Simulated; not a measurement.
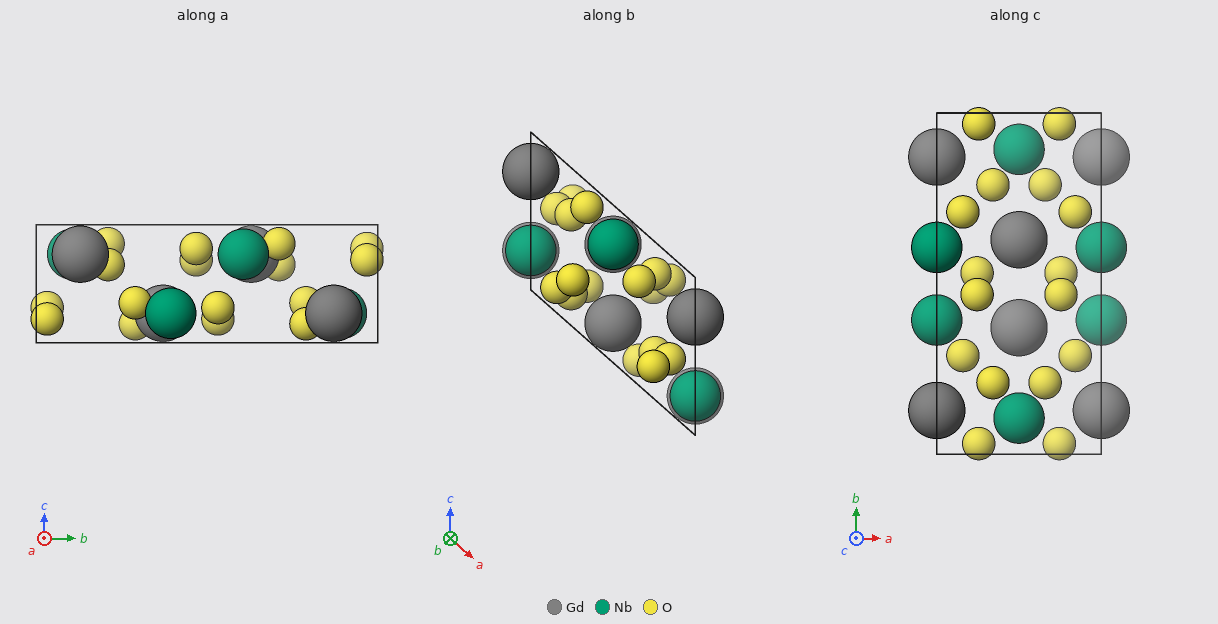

We look at a spheres-only model of the crystal along the a axis, along the b axis and along the c axis. The conventional unit cell is outlined; an atom on or near a face, edge or corner is repeated at each equivalent position.

Cell: a = 7.188 Å, b = 11.173 Å, c = 5.164 Å, α = 90.00°, β = 131.49°, γ = 90.00°.

Q: Which compound is drawn?

A: GdNbO4. The cell holds 4 Gd, 4 Nb, 16 O, counting shared atoms by their share.

Q: To which lattice type does it belong?

A: Base-centred monoclinic.

The cell started as a structure based on an entry of the Materials Project. Earlier steps of the study, as a rule a relaxation of our own, may have changed the cell and positions, so they can lie some per cent off the listed ones. It went into a calculation with the program.

At this level of theory the run's own cell isn't at rest (forces up to 0.7 eV/Å), so its distances can differ from those at equilibrium, the more so the softer the solid.

The PBE single point behind this (12 atoms in its input) took 14 s of wall time on 8 threads of Arm Neoverse V2, with a peak memory of 1.3 GiB. The host was shared with other jobs. The program was a development build.
